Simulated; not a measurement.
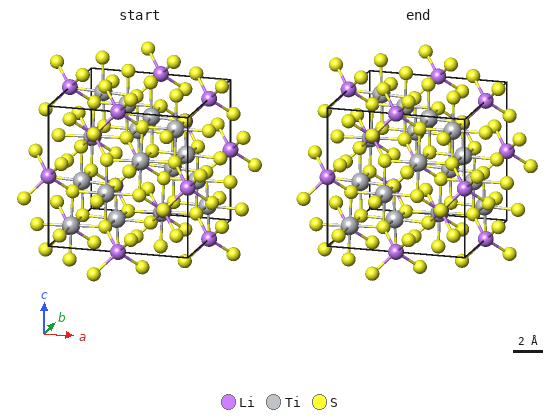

The structure of a crystal of LiTi2S4 (built on the database type) before (left) and after (right) a relaxation, at one scale.

The picture is a ball-and-stick view of the conventional cell (4 times the calculation's cell), seen slightly off an axis. Lengths and directions refer to the drawn axes.

Case: structure listed in a database for this formula (Fd-3m, No. 227).

Computed with DFT PBEsol, scalar-relativistic, plane waves, PAW. (plane-wave cutoff 420 eV; k-point mesh 6 × 6 × 6; occupations gaussian; smearing width 0.1 eV; no spin polarisation; cell and atoms relaxed; force threshold 0.01 eV/Å; at most 80 steps)

### What changed between the two?

Over 3 accepted moves (4 points after the start) the energy falls by 7.4 meV per atom. The largest force component goes from 0.071 to 0.00061 eV/Å. The pressure goes from −3.08 to 0.00 GPa. At 1 point the geometry stayed and the basis and grid were re-selected for the new cell (energy shift of less than 0.05 meV per atom at most each time). The largest moves relative to the cell, 0.017 Å, are those of S atoms. Ti and Li stay in place. The volume changes by −4.3 %, with a = b = c 10.168 → 10.021 Å (−1.4 %). Some distances before and after: Li–S 2.352 → 2.301 Å, S–Ti 2.458 → 2.432 Å. The space group stays Fd-3m (No. 227).

The PBEsol cell relaxation behind this (14 atoms in its input) took 71 s of wall time on one thread of Arm Neoverse V2, with a peak memory of 0.61 GiB. Launch command: `dft run input.yaml --threads 1 --pin off --max-ram 2560MiB --backend cpu --events-out ev --progress --plain --runs-dir out`. The host was shared, so the time is rough. The program was a development build.
